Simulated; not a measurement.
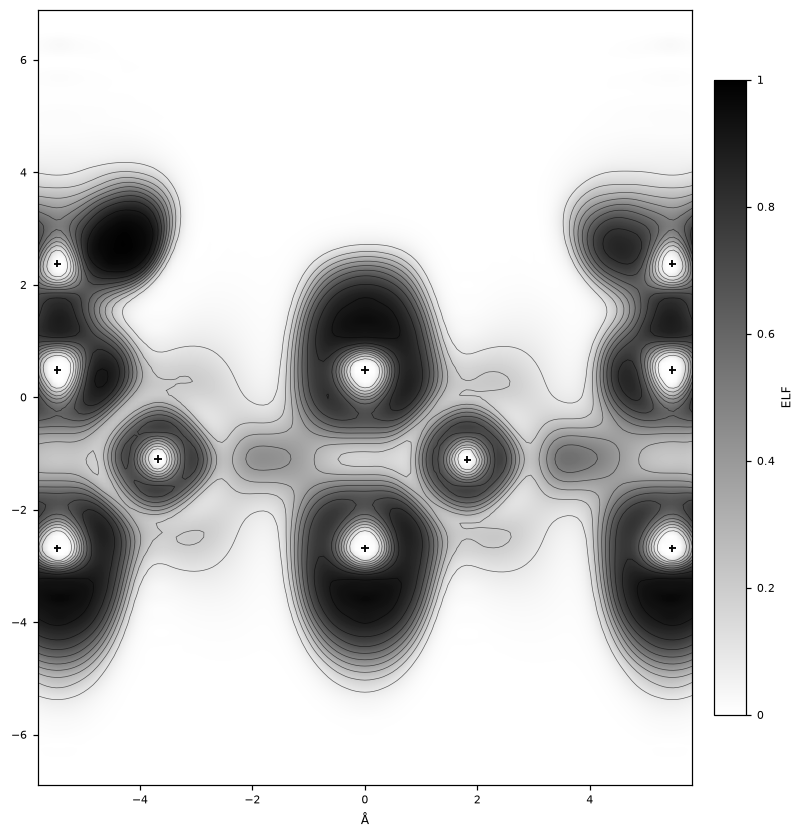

The electron localisation function on a plane through atoms (crosses mark nuclei in the plane).

All numbers below come from DFT PBE+D3(BJ), scalar-relativistic, plane waves, PAW.

Candidates:
A. H₃W₄CS₈ (slab), a = 6.31 Å, b = 6.31 Å, c = 21.52 Å, α = 90.00°, β = 90.00°, γ = 120.00°. Relaxed with some atoms or directions held in place (force components of up to 0.7 eV/Å remain); spin-polarised.
B. WS₂ (slab), a = 6.31 Å, b = 6.31 Å, c = 19.15 Å, α = 90.00°, β = 90.00°, γ = 120.00°. 

Which system is this?

Candidate A: H₃W₄CS₈ on the (110) plane of the calculation cell, a cut from vacuum to vacuum, which holds S, W and C. C–S (1.89 Å): the ELF peaks at about 0.90 between the atoms. W–S (2.38 Å): the ELF peaks at about 0.85 in the valence shell of S, 0.8 Å from its nucleus, and is about 0.40 at the midpoint.

Of two timed runs behind this (PBE+D3(BJ) relaxation; inputs of 12 to 16 atoms), the shorter took 19 s of wall time and the longer 7.2 min, on 2 to 4 threads of Arm Neoverse V1 or Intel Xeon at 2.5 GHz (Skylake/Cascade Lake). The hosts were shared with other jobs. The program was a development build.
